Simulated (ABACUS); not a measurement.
Geometry relaxation, with input and output: YbP (part 2 of 2)

YbP (2 atoms in the cell); Kohn-Sham DFT of a periodic cell, RPBE with D3, PseudoDojo NC SR 0.4.1 PBE standard, lanthanides 3+ (f in core), no spin polarisation (ABACUS 3.10.1); cutoff 680.28 eV, 6×6×6 k-mesh, fermi-dirac of 0.05 eV. The structure derives from an entry of the Crystallography Open Database. It belongs to a series of runs on one base structure; here: dispersion = D3.

Geometry of the input (Å; fractional positions):
```
0.0000  2.7757  2.7757
2.7757  0.0000  2.7757
2.7757  2.7757  0.0000
Yb 0.5000  0.5000  0.5000
P  0.0000  0.0000  0.0000
```

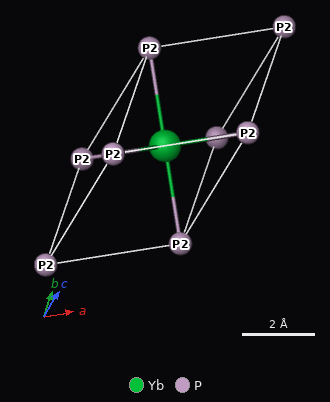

Figure 1. The geometry at step 1 of the log (ball-and-stick view of the cell of the calculation, seen at an oblique angle; atoms are numbered from 1 in the order of the input).

Log, continued:
```
 Density error is 4.83902369178e-09
                          Error Threshold = 4.213438287e-10
----------------------------------------------------------
     Energy           Rydberg                 eV
----------------------------------------------------------
 E_KohnSham     -107.3905899849      -1461.1239353766
 E_KS(sigma->0) -107.3905407996      -1461.1232661757
 E_Harris       -107.3903428309      -1461.1205726741
 E_band         -9.8208431389        -133.6194258537
 E_one_elec     -18.9775221766       -258.2024355227
 E_Hartree      14.7558983019        200.7642960145
 E_xc           -27.8664399277       -379.1423659909
 E_Ewald        -75.2334791876       -1023.6039973153
 E_entropy(-TS) -0.0000983707        -0.0013384018
 E_descf        0.0000000000         0.0000000000
 E_vdwD3        -0.0689486243        -0.9380941603
 E_exx          0.0000000000         0.0000000000
 E_Fermi        0.7254235698         9.8698940123
----------------------------------------------------------

 charge density convergence is achieved
 final etot is -1461.1239354 eV
 EFERMI = 9.8698940123 eV

 STATE ENERGY(eV) AND OCCUPATIONS    NSPIN == 1
[... levels at 4 further k points ...]

------------------------------------------------------------------------------------------
 TOTAL-FORCE (eV/Angstrom)
------------------------------------------------------------------------------------------
                       Yb1         0.0000000000         0.0000000000         0.0000000000
                        P1         0.0000000000         0.0000000000         0.0000000000
------------------------------------------------------------------------------------------

----------------------------------------------------------------
 TOTAL-STRESS (KBAR)
----------------------------------------------------------------
       -10.9369673133         0.0000000000        -0.0000000000
         0.0000000000       -10.9369673133        -0.0000000000
         0.0000000000        -0.0000000000       -10.9369673133
----------------------------------------------------------------
 TOTAL-PRESSURE: -10.936967 KBAR

 Largest gradient in force is 0.000000 eV/A.
 Threshold is 0.020000 eV/A.

 Largest gradient in stress is 10.936967 kbar.
 Threshold is 0.500000 kbar.

 Relaxation is not converged yet!
CARTESIAN COORDINATES ( UNIT =       1.889726124600 Bohr ).
    atom                   x                   y                   z     mag                  vx                  vy                  vz
tauc_Yb1            2.7554882183        2.7554882183        2.7554882183  0.0000        0.0000000000        0.0000000000        0.0000000000
tauc_P1            0.0000000000        0.0000000000        0.0000000000  0.0000        0.0000000000        0.0000000000        0.0000000000

                          Volume (Bohr^3) = 282.372418
                             Volume (A^3) = 41.843225

 Lattice vectors: (Cartesian coordinate: in unit of a_0)
            +0.000000           +2.755488           +2.755488
            +2.755488           +0.000000           +2.755488
            +2.755488           +2.755488           +0.000000
 Reciprocal vectors: (Cartesian coordinate: in unit of 2 pi/a_0)
            -0.181456           +0.181456           +0.181456
            +0.181456           -0.181456           +0.181456
            +0.181456           +0.181456           -0.181456

 -------------------------------------------
 STEP OF RELAXATION : 2
 -------------------------------------------

[... set-up of the moved cell ...]

 PW ALGORITHM --------------- ION=   2  ELEC=   1--------------------------------
 Notice: Threshold on eigenvalues was too large.
 hsover_error=0.160000 > DRHO=0.000034
 Origin diag ethr = 0.010000
 New diag ethr = 0.000000

 Density error is 0.000077256151
                          Error Threshold = 0.000000214669
----------------------------------------------------------
     Energy           Rydberg                 eV
----------------------------------------------------------
 E_KohnSham     -107.3906260210      -1461.1244256727
 E_Harris       -107.3574931620      -1460.6736299992
 E_Fermi        0.7435453615         10.1164536374
----------------------------------------------------------

[... 2 further cycles ...]
 PW ALGORITHM --------------- ION=   2  ELEC=   4--------------------------------

 Density error is 0.000000003988
                          Error Threshold = 0.000000001845
----------------------------------------------------------
     Energy           Rydberg                 eV
----------------------------------------------------------
 E_KohnSham     -107.3906488893      -1461.1247368124
 E_KS(sigma->0) -107.3905744407      -1461.1237238873
 E_Harris       -107.3904144483      -1461.1215470781
 E_band         -9.4675838702        -128.8130869272
 E_one_elec     -18.2037336390       -247.6745023650
 E_Hartree      14.5646839270        198.1626909764
 E_xc           -27.8945511808       -379.5248392119
 E_Ewald        -75.7866894340       -1031.1308088584
 E_entropy(-TS) -0.0001488972        -0.0020258502
 E_descf        0.0000000000         0.0000000000
 E_vdwD3        -0.0702096653        -0.9552515033
 E_exx          0.0000000000         0.0000000000
 E_Fermi        0.7434458137         10.1150992210
----------------------------------------------------------

 charge density convergence is achieved
 final etot is -1461.12473681236 eV
 EFERMI = 10.11509922100 eV

 STATE ENERGY(eV) AND OCCUPATIONS    NSPIN == 1
[... levels at 4 further k points ...]

------------------------------------------------------------------------------------------
 TOTAL-FORCE (eV/Angstrom)
------------------------------------------------------------------------------------------
                       Yb1         0.0000000000         0.0000000000         0.0000000000
                        P1         0.0000000000         0.0000000000         0.0000000000
------------------------------------------------------------------------------------------

----------------------------------------------------------------
 TOTAL-STRESS (KBAR)
----------------------------------------------------------------
         8.6443411359         0.0000000000        -0.0000000000
         0.0000000000         8.6443411359        -0.0000000000
         0.0000000000        -0.0000000000         8.6443411359
----------------------------------------------------------------
 TOTAL-PRESSURE: 8.644341 KBAR

 Largest gradient in force is 0.000000 eV/A.
 Threshold is 0.020000 eV/A.

 Largest gradient in stress is 8.644341 kbar.
 Threshold is 0.500000 kbar.

 Relaxation is not converged yet!
CARTESIAN COORDINATES ( UNIT =       1.889726124600 Bohr ).
    atom                   x                   y                   z     mag                  vx                  vy                  vz
tauc_Yb1            2.7641231266        2.7641231266        2.7641231266  0.0000        0.0000000000        0.0000000000        0.0000000000
tauc_P1            0.0000000000        0.0000000000        0.0000000000  0.0000        0.0000000000        0.0000000000        0.0000000000

                          Volume (Bohr^3) = 285.035367
                             Volume (A^3) = 42.237833

 Lattice vectors: (Cartesian coordinate: in unit of a_0)
            +0.000000           +2.764123           +2.764123
            +2.764123           -0.000000           +2.764123
            +2.764123           +2.764123           -0.000000
 Reciprocal vectors: (Cartesian coordinate: in unit of 2 pi/a_0)
            -0.180889           +0.180889           +0.180889
            +0.180889           -0.180889           +0.180889
            +0.180889           +0.180889           -0.180889

 -------------------------------------------
 STEP OF RELAXATION : 3
 -------------------------------------------

[... set-up of the moved cell ...]

 PW ALGORITHM --------------- ION=   3  ELEC=   1--------------------------------
 Notice: Threshold on eigenvalues was too large.
 hsover_error=0.160000 > DRHO=0.000107
 Origin diag ethr = 0.010000
 New diag ethr = 0.000001

 Density error is 0.000158212344
                          Error Threshold = 0.000000668180
----------------------------------------------------------
     Energy           Rydberg                 eV
----------------------------------------------------------
 E_KohnSham     -107.3906798079      -1461.1251574816
 E_Harris       -107.4386504990      -1461.7778322169
 E_Fermi        0.7355748778         10.0080096435
----------------------------------------------------------

[... 2 further cycles ...]
 PW ALGORITHM --------------- ION=   3  ELEC=   4--------------------------------

 Density error is 0.000000007992
                          Error Threshold = 0.000000003606
----------------------------------------------------------
     Energy           Rydberg                 eV
----------------------------------------------------------
 E_KohnSham     -107.3907266527      -1461.1257948378
 E_KS(sigma->0) -107.3906643251      -1461.1249468273
 E_Harris       -107.3910865384      -1461.1306913338
 E_band         -9.6186385644        -130.8682914788
 E_one_elec     -18.5346184491       -252.1764211640
 E_Hartree      14.6460695363        199.2699989979
 E_xc           -27.8824527642       -379.3602318086
 E_Ewald        -75.5499376401       -1027.9096354504
 E_entropy(-TS) -0.0001246552        -0.0016960211
 E_descf        0.0000000000         0.0000000000
 E_vdwD3        -0.0696626804        -0.9478093916
 E_exx          0.0000000000         0.0000000000
 E_Fermi        0.7357069932         10.0098071663
----------------------------------------------------------

 charge density convergence is achieved
 final etot is -1461.12579483782 eV
 EFERMI = 10.00980716629 eV

 STATE ENERGY(eV) AND OCCUPATIONS    NSPIN == 1
 1/4 kpoint (Cartesian) = 0.00000 0.00000 0.00000 (1759 pws)
       1     -43.615537       0.009259
       2     -15.300852       0.009259
       3     -15.300852       0.009259
       4     -15.300852       0.009259
       5      -0.790745       0.009259
       6      10.673915       0.000000
       7      11.909137       0.000000
       8      11.909137       0.000000
       9      11.909137       0.000000
      10      12.709366       0.000000
      11      12.709366       0.000000
      12      14.730976       0.000000

 2/4 kpoint (Cartesian) = 0.03015 0.03015 0.03015 (1735 pws)
       1     -43.613868       0.074074
       2     -15.353577       0.074074
       3     -15.306204       0.074074
       4     -15.306204       0.074074
       5      -0.407055       0.074074
       6       8.736942       0.074074
       7       9.541924       0.074068
       8       9.541924       0.074068
       9      12.438107       0.000000
      10      12.478518       0.000000
      11      12.478518       0.000000
      12      14.335360       0.000000

 3/4 kpoint (Cartesian) = 0.06030 0.06030 0.06030 (1730 pws)
       1     -43.610529       0.074074
       2     -15.456523       0.074074
       3     -15.317146       0.074074
       4     -15.317146       0.074074
       5       0.546292       0.074074
       6       6.424196       0.074074
       7       8.464134       0.074074
       8       8.464134       0.074074
       9      13.102113       0.000000
      10      13.820737       0.000000
      11      13.820737       0.000000
      12      16.949658       0.000000

 4/4 kpoint (Cartesian) = 0.09044 0.09044 0.09044 (1718 pws)
       1     -43.608858       0.037037
       2     -15.506945       0.037037
       3     -15.322469       0.037037
       4     -15.322469       0.037037
       5       1.224913       0.037037
       6       5.300485       0.037037
       7       8.086720       0.037037
       8       8.086720       0.037037
       9      14.278177       0.000000
      10      15.092993       0.000000
      11      15.092993       0.000000
      12      15.186707       0.000000

------------------------------------------------------------------------------------------
 TOTAL-FORCE (eV/Angstrom)
------------------------------------------------------------------------------------------
                       Yb1         0.0000000000         0.0000000000         0.0000000000
                        P1         0.0000000000         0.0000000000         0.0000000000
------------------------------------------------------------------------------------------

----------------------------------------------------------------
 TOTAL-STRESS (KBAR)
----------------------------------------------------------------
        -0.0116178391         0.0000000000        -0.0000000000
         0.0000000000        -0.0116178391        -0.0000000000
         0.0000000000        -0.0000000000        -0.0116178391
----------------------------------------------------------------
 TOTAL-PRESSURE: -0.011618 KBAR

 Largest gradient in force is 0.000000 eV/A.
 Threshold is 0.020000 eV/A.

 Largest gradient in stress is 0.011618 kbar.
 Threshold is 0.500000 kbar.

 Relaxation is converged!

 --------------------------------------------
 !FINAL_ETOT_IS -1461.1257948378195124 eV
 --------------------------------------------
```

Standard output:
```
ABACUS
v3.10.1

               Atomic-orbital Based Ab-initio Computation at UStc

 dft_functional readin is: GGA_X_RPBE+GGA_C_PBE
 dft_functional in pseudopot file is: PBE
 Please make sure this is what you need
 dft_functional readin is: GGA_X_RPBE+GGA_C_PBE
 dft_functional in pseudopot file is: PBE
 Please make sure this is what you need
 UNIFORM GRID DIM        : 36 * 36 * 36
 UNIFORM GRID DIM(BIG)   : 36 * 36 * 36
func,idGGA_X_RPBE 117
func,idGGA_C_PBE 130
 ---------------------------------------------------------
 Cell relaxation calculations
 ---------------------------------------------------------
 SPIN    KPOINTS         PROCESSORS  THREADS
 1       16              4           4
 ---------------------------------------------------------
 Use plane wave basis
 ---------------------------------------------------------
 ELEMENT NATOM       XC
 Yb      1
 P       1
 ---------------------------------------------------------
 Initial plane wave basis and FFT box
 ---------------------------------------------------------
 -------------------------------------------
 STEP OF RELAXATION : 1
 -------------------------------------------
 START CHARGE      : atomic
 ITER       ETOT/eV          EDIFF/eV         DRHO
 DA1     -1.46069088e+03   0.00000000e+00   1.1875e-01
 DA2     -1.46108209e+03  -3.91213049e-01   1.2496e-02
 DA3     -1.46112280e+03  -4.07120614e-02   6.5486e-04
 DA4     -1.46112391e+03  -1.10575821e-03   2.5060e-06
 DA5     -1.46112393e+03  -2.31755953e-05   5.5322e-07
 DA6     -1.46112394e+03  -1.59293838e-06   6.7415e-08
 DA7     -1.46112394e+03  -2.22113068e-08   4.8390e-09
----------------------------------------------------------------
 TOTAL-STRESS (KBAR)
----------------------------------------------------------------
       -10.9369673133         0.0000000000        -0.0000000000
         0.0000000000       -10.9369673133        -0.0000000000
         0.0000000000        -0.0000000000       -10.9369673133
----------------------------------------------------------------
 TOTAL-PRESSURE: -10.936967 KBAR

 ETOT DIFF (eV)       : 0.000000
 LARGEST GRAD (eV/A)  : 0.000000
 -------------------------------------------
 STEP OF RELAXATION : 2
 -------------------------------------------
 ITER       ETOT/eV          EDIFF/eV         DRHO
 DA1     -1.46112443e+03   0.00000000e+00   7.7256e-05
 DA2     -1.46112471e+03  -2.85296773e-04   1.0728e-05
 DA3     -1.46112474e+03  -2.53741133e-05   2.9514e-07
 DA4     -1.46112474e+03  -4.68778702e-07   3.9878e-09
----------------------------------------------------------------
 TOTAL-STRESS (KBAR)
----------------------------------------------------------------
         8.6443411359         0.0000000000        -0.0000000000
         0.0000000000         8.6443411359        -0.0000000000
         0.0000000000        -0.0000000000         8.6443411359
----------------------------------------------------------------
 TOTAL-PRESSURE: 8.644341 KBAR

 ETOT DIFF (eV)       : -0.000801
 LARGEST GRAD (eV/A)  : 0.000000
 -------------------------------------------
 STEP OF RELAXATION : 3
 -------------------------------------------
 ITER       ETOT/eV          EDIFF/eV         DRHO
 DA1     -1.46112516e+03   0.00000000e+00   1.5821e-04
 DA2     -1.46112574e+03  -5.85490119e-04   2.0985e-05
 DA3     -1.46112579e+03  -5.09496449e-05   5.7701e-07
 DA4     -1.46112579e+03  -9.16428076e-07   7.9921e-09
----------------------------------------------------------------
 TOTAL-STRESS (KBAR)
----------------------------------------------------------------
        -0.0116178391         0.0000000000        -0.0000000000
         0.0000000000        -0.0116178391        -0.0000000000
         0.0000000000        -0.0000000000        -0.0116178391
----------------------------------------------------------------
 TOTAL-PRESSURE: -0.011618 KBAR

 ETOT DIFF (eV)       : -0.001058
 LARGEST GRAD (eV/A)  : 0.000000
```

Trajectory as extended XYZ (Å, eV, eV/Å), 3 frames, from step=0 to step=2:
```
2
Lattice="0.0000 2.7757 2.7757 2.7757 0.0000 2.7757 2.7757 2.7757 0.0000" Properties=species:S:1:pos:R:3:forces:R:3 step=0 energy=-1461.12394 pressure_GPa=-1.09
Yb    2.7757    2.7757    2.7757    0.0000   0.0000   0.0000
P     0.0000    0.0000    0.0000    0.0000   0.0000   0.0000
2
Lattice="0.0000 2.7555 2.7555 2.7555 0.0000 2.7555 2.7555 2.7555 0.0000" Properties=species:S:1:pos:R:3:forces:R:3 step=1 energy=-1461.12474 pressure_GPa=0.86
Yb    2.7555    2.7555    2.7555    0.0000   0.0000   0.0000
P     0.0000    0.0000    0.0000    0.0000   0.0000   0.0000
2
Lattice="0.0000 2.7641 2.7641 2.7641 -0.0000 2.7641 2.7641 2.7641 -0.0000" Properties=species:S:1:pos:R:3:forces:R:3 step=2 energy=-1461.12579 pressure_GPa=-0.00
Yb    2.7641    2.7641    2.7641    0.0000   0.0000   0.0000
P     0.0000    0.0000    0.0000    0.0000   0.0000   0.0000
```

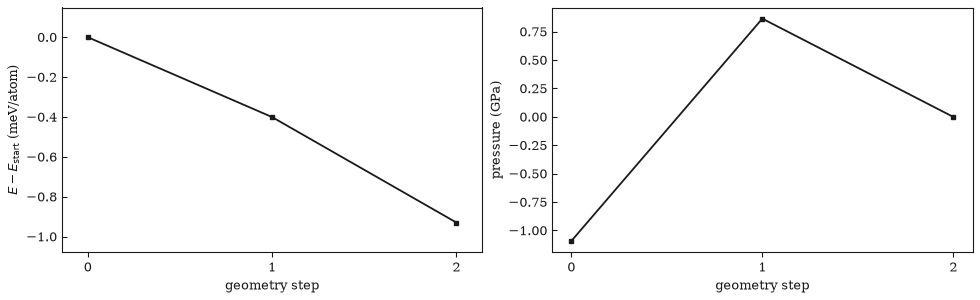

Figure 2. Progress of the relaxation, step by step (steps are counted from 0). The atoms keep their places relative to the cell (all moves are under 0.005 Å). The volume changes by −1.3 %, with a = b = c 5.551 → 5.528 Å (−0.4 %). Among the contacts that change: Yb1–P2 2.776 → 2.764 Å. The space group stays Fm-3m (No. 225). After 2 geometry steps the energy has fallen by 0.9 meV per atom. All forces vanish by symmetry, so only the cell relaxes. The pressure goes from −1.09 to 0.00 GPa. (Atoms are counted from 1 in the order of the input.)

Hardware used: 4 MPI ranks of Intel Xeon 6975P-C (Granite Rapids). The host was shared with other jobs.
